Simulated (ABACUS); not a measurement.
**Single-point calculation at one volume of an equation of state, with input and output: MgO (part 1 of 2)**

- system: MgO (Fm-3m, 2 atoms in the cell)
- method: Kohn-Sham DFT of a periodic cell, revPBE, GBRV ultrasoft 1.5 PBE, no spin polarisation (ABACUS 3.10.1)

The structure derives from a Materials Project entry. It belongs to a series of runs on one base structure; here: volume scaled by 0.94.

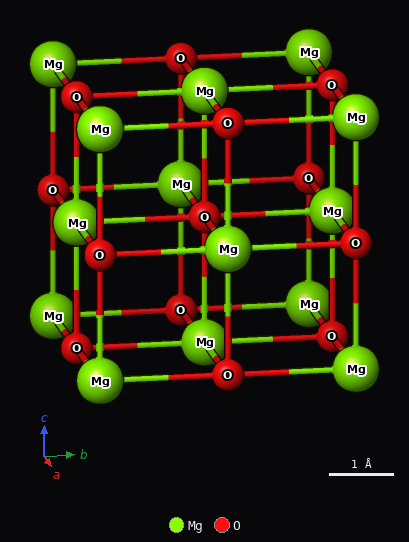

Fig. 1: The input geometry (ball-and-stick view of the cell 4 times as large as that of the calculation, set on its symmetry axes, seen slightly off an axis).

**Key numbers**

```csv
quantity,value
outcome,converged
space group (tolerance 0.01 Å),Fm-3m (225)
electrons treated,16
free energy,−2148.9688 eV
Fermi energy,11.840 eV
gap on the k-point mesh,5.66 eV
pressure,23.56 GPa
largest force (length of the vector),under 0.001 eV/Å
hardware,"4 threads of Intel Xeon (Sapphire Rapids), 16 GiB of memory available, shared host"
```

**Notes**

The cell is under a pressure of 24 GPa at this level, so it is not at its volume of zero pressure.

**The input**
```
INPUT_PARAMETERS
suffix              MgO
calculation         scf
basis_type          pw
pseudo_dir          ./
latname             fcc
symmetry            1
dft_functional      revpbe
ecutwfc             40
pseudo_rcut         10
nspin               1
nbands              12
ks_solver           dav
smearing_method     fd
smearing_sigma      0.00367493
scf_thr             1e-08
scf_nmax            100
mixing_type         broyden
mixing_beta         0.7
cal_force           1
cal_stress          1
ecutrho             320
kpar                4
```

**File STRU**
```
ATOMIC_SPECIES
Mg 24.3050 mg_pbe_v1.4.uspp.F.UPF
O 15.9990 o_pbe_v1.2.uspp.F.UPF

LATTICE_CONSTANT
7.7637259953

ATOMIC_POSITIONS
Direct

Mg
0.0
1
0.0000000000 0.0000000000 0.0000000000 1 1 1

O
0.0
1
0.5000000000 0.5000000000 0.5000000000 1 1 1
```

**File KPT**
```
K_POINTS
0
Gamma
9 9 9 0 0 0
```

Run as:
```bash
OMP_NUM_THREADS=1 mpirun -np 4 abacus > log
```

**Output**
```
ABACUS v3.10.1

               Atomic-orbital Based Ab-initio Computation at UStc

 ------------------------------------------------------------------------------------

 READING GENERAL INFORMATION
                           global_out_dir = OUT.MgO/
                           global_in_card = INPUT
                               pseudo_dir = ./
                              orbital_dir =
                                    DSIZE = 4
                                    GSIZE = 1

 READING UNITCELL INFORMATION
                                    ntype = 2
                  lattice constant (Bohr) = 7.76373
              lattice constant (Angstrom) = 4.10839

 READING ATOM TYPE 1
                               atom label = Mg
                      L=0, number of zeta = 1
                      L=1, number of zeta = 1
                      L=2, number of zeta = 1
             number of atom for this type = 1

 READING ATOM TYPE 2
                               atom label = O
                      L=0, number of zeta = 1
                      L=1, number of zeta = 1
                      L=2, number of zeta = 1
             number of atom for this type = 1

                        TOTAL ATOM NUMBER = 2
DIRECT COORDINATES
    atom                   x                   y                   z     mag                  vx                  vy                  vz
taud_Mg1            0.0000000000        0.0000000000        0.0000000000  0.0000        0.0000000000        0.0000000000        0.0000000000
taud_O1            0.5000000000        0.5000000000        0.5000000000  0.0000        0.0000000000        0.0000000000        0.0000000000

                          Volume (Bohr^3) = 116.991
                             Volume (A^3) = 17.3362

 Lattice vectors: (Cartesian coordinate: in unit of a_0)
                 -0.5                  +0                +0.5
                   +0                +0.5                +0.5
                 -0.5                +0.5                  +0
 Reciprocal vectors: (Cartesian coordinate: in unit of 2 pi/a_0)
                   -1                  -1                  +1
                   +1                  +1                  +1
                   -1                  +1                  -1
 The esolver type has been set to : ksdft_pw

                PAO radial cut off (Bohr) = 10

 Read in pseudopotential file is mg_pbe_v1.4.uspp.F.UPF
                     pseudopotential type = US
          exchange-correlation functional = PBE
                 nonlocal core correction = 0
                        valence electrons = 10
                                     lmax = 2
                           number of zeta = 3
                     number of projectors = 7
                           L of projector = 0
                           L of projector = 0
                           L of projector = 0
                           L of projector = 1
                           L of projector = 1
                           L of projector = 2
                           L of projector = 2
 XC functional updated to : revpbe
          exchange-correlation functional = REVPBE
                PAO radial cut off (Bohr) = 10

 Read in pseudopotential file is o_pbe_v1.2.uspp.F.UPF
                     pseudopotential type = US
          exchange-correlation functional = PBE
                 nonlocal core correction = 1
                        valence electrons = 6
                                     lmax = 2
                           number of zeta = 2
                     number of projectors = 5
                           L of projector = 0
                           L of projector = 0
                           L of projector = 1
                           L of projector = 1
                           L of projector = 2
 XC functional updated to : revpbe
          exchange-correlation functional = REVPBE
     initial pseudo atomic orbital number = 9

 SETUP THE ELECTRONS NUMBER
            electron number of element Mg = 10
      total electron number of element Mg = 10
             electron number of element O = 6
       total electron number of element O = 6
            AUTOSET number of electrons:  = 16
                           occupied bands = 8
                                   NBANDS = 12
                                   NLOCAL = 18

%%%%%%%%%%%%%%%%%%%%%%%%%%%%%%%%%%%%%%%%%%%%%%%%%%%%%%%%%%%%%%%%%%%%%%%%%%%%%%%%%%%%%%%%%%%%%%%%%%%%%%%%%%
 Warning: the number of valence electrons in pseudopotential > 2 for Mg: [Ne] 3s2
 Pseudopotentials with additional electrons can yield (more) accurate outcomes, but may be less efficient.
 If you're confident that your chosen pseudopotential is appropriate, you can safely ignore this warning.
%%%%%%%%%%%%%%%%%%%%%%%%%%%%%%%%%%%%%%%%%%%%%%%%%%%%%%%%%%%%%%%%%%%%%%%%%%%%%%%%%%%%%%%%%%%%%%%%%%%%%%%%%%

 SETUP THE PLANE WAVE BASIS
 energy cutoff for charge/potential (unit:Ry) = 160
            fft grid for charge/potential = [ 24, 24, 24 ]
                        fft grid division = [ 1, 1, 1 ]
        big fft grid for charge/potential = [ 32, 32, 32 ]
                                     nbxx = 32768
                                     nrxx = 13824

 SETUP PLANE WAVES FOR CHARGE/POTENTIAL
                    number of plane waves = 4015
                         number of sticks = 337

 PARALLEL PW FOR CHARGE/POTENTIAL
     PROC   COLUMNS(POT)             PW
        1            337           4015
 --------------- sum -------------------
        1            337           4015
                            number of |g| = 84
                                  max |g| = 244
                                  min |g| = 0

 energy cutoff for dense charge/potential (unit:Ry) = 320
      fft grid for dense charge/potential = [ 32, 32, 32 ]
                                     nrxx = 32768

 SETUP PLANE WAVES FOR dense CHARGE/POTENTIAL
                    number of plane waves = 11311
                         number of sticks = 673

 PARALLEL PW FOR dense CHARGE/POTENTIAL
     PROC   COLUMNS(POT)             PW
        1            673          11311
 --------------- sum -------------------
        1            673          11311
                            number of |g| = 165
                                  max |g| = 488
                                  min |g| = 0

----------- Double Check Mixing Parameters Begin ------------
mixing_type: broyden
mixing_beta: 0.7
mixing_gg0: 1
mixing_gg0_min: 0.1
mixing_ndim: 8
----------- Double Check Mixing Parameters End ------------

 LATTICE VECTORS: (CARTESIAN COORDINATE: IN UNIT OF A0)
                 -0.5                  +0                +0.5
                   +0                +0.5                +0.5
                 -0.5                +0.5                  +0
                       right hand lattice = 1
                                   NORM_A = 0.707107
                                   NORM_B = 0.707107
                                   NORM_C = 0.707107
                           ALPHA (DEGREE) = 60
                           BETA  (DEGREE) = 60
                           GAMMA (DEGREE) = 60

 The lattice vectors have been changed (STRU_SIMPLE.cif)

(for optimal symmetric configuration:)
                             BRAVAIS TYPE = 3
                     BRAVAIS LATTICE NAME = 03. Cubic F (face-centered)
                                    ibrav = 3
                                    IBRAV = 3
                                  BRAVAIS = FACE CENTERED CUBIC
                       LATTICE CONSTANT A = 1
Original cell was already a primitive cell.
                        ROTATION MATRICES = 48
              PURE POINT GROUP OPERATIONS = 48
                   SPACE GROUP OPERATIONS = 48
                              POINT GROUP = O_h
               POINT GROUP IN SPACE GROUP = O_h

 SETUP K-POINTS
                                    nspin = 1
                   Input type of k points = Monkhorst-Pack(Gamma)
                                   nkstot = 729
                       right hand lattice = 1
(for reciprocal lattice: )
                             BRAVAIS TYPE = 2
                     BRAVAIS LATTICE NAME = 02. Cubic I (body-centered)
                                    ibrav = 2
                       right hand lattice = 1
(for k-lattice: )
                             BRAVAIS TYPE = 2
                     BRAVAIS LATTICE NAME = 02. Cubic I (body-centered)
                                    ibrav = 2
                       right hand lattice = 1
                        ROTATION MATRICES = 48
                               nkstot_ibz = 35
K-POINTS REDUCTION ACCORDING TO SYMMETRY
     IBZ    DIRECT_X    DIRECT_Y    DIRECT_Z  WEIGHT  ibz2bz
       1  0.00000000  0.00000000  0.00000000  0.0014       0
       2  0.11111111  0.11111111  0.11111111  0.0110       1
       3  0.22222222  0.22222222  0.22222222  0.0110       2
       4  0.33333333  0.33333333  0.33333333  0.0110       3
       5  0.44444444  0.44444444  0.44444444  0.0110       4
       6  0.11111111  0.11111111  0.00000000  0.0082      10
       7  0.22222222  0.22222222  0.11111111  0.0329      11
       8  0.33333333  0.33333333  0.22222222  0.0329      12
       9  0.44444444  0.44444444  0.33333333  0.0329      13
      10 -0.44444444  0.44444444  0.44444444  0.0329      14
      11  0.44444444  0.33333333  0.33333333  0.0329      15
      12  0.22222222  0.22222222  0.33333333  0.0329      16
      13  0.22222222  0.11111111  0.11111111  0.0165      17
      14  0.22222222  0.22222222  0.00000000  0.0082      20
      15  0.33333333  0.11111111  0.33333333  0.0329      21
      16  0.44444444  0.44444444  0.22222222  0.0329      22
      17 -0.33333333  0.44444444  0.44444444  0.0329      23
      18 -0.44444444  0.33333333  0.33333333  0.0329      24
      19  0.44444444  0.22222222  0.22222222  0.0165      25
      20  0.33333333  0.33333333  0.00000000  0.0082      30
      21  0.44444444  0.44444444  0.11111111  0.0329      31
      22 -0.22222222  0.44444444  0.44444444  0.0329      32
      23 -0.33333333  0.33333333  0.33333333  0.0165      33
      24  0.44444444  0.44444444  0.00000000  0.0082      40
      25 -0.11111111  0.44444444  0.44444444  0.0165      41
      26  0.33333333  0.11111111  0.22222222  0.0329     102
      27  0.44444444  0.33333333  0.22222222  0.0658     103
      28 -0.44444444  0.44444444  0.33333333  0.0658     104
      29  0.44444444  0.33333333  0.11111111  0.0329     112
      30 -0.44444444  0.44444444  0.22222222  0.0658     113
[... 5 further k points ...]

                               nkstot now = 35
[... K-POINTS DIRECT COORDINATES: 35 rows ...]

           k-point number in this process = 9
       minimum distributed K point number = 8
[... stars of the k points ...]

[... K-POINTS CARTESIAN COORDINATES: 9 rows ...]

[... K-POINTS DIRECT COORDINATES: 9 rows ...]

 SETUP PLANE WAVES FOR WAVE FUNCTIONS
     energy cutoff for wavefunc (unit:Ry) = 40
              fft grid for wave functions = [ 24, 24, 24 ]
                    number of plane waves = 645
                         number of sticks = 97

 PARALLEL PW FOR WAVE FUNCTIONS
     PROC   COLUMNS(POT)             PW
        1             97            645
 --------------- sum -------------------
        1             97            645

 SETUP NONLOCAL PSEUDOPOTENTIALS IN PLANE WAVE BASIS
 Mg non-local projectors:
 projector 1 L=0
 projector 2 L=0
 projector 3 L=0
 projector 4 L=1
 projector 5 L=1
 projector 6 L=2
 projector 7 L=2
 O non-local projectors:
 projector 1 L=0
 projector 2 L=0
 projector 3 L=1
 projector 4 L=1
 projector 5 L=2
      TOTAL NUMBER OF NONLOCAL PROJECTORS = 32

 Init Non-Local PseudoPotential table :
 Init Non-Local-Pseudopotential done.

                                     npwx = 531
```
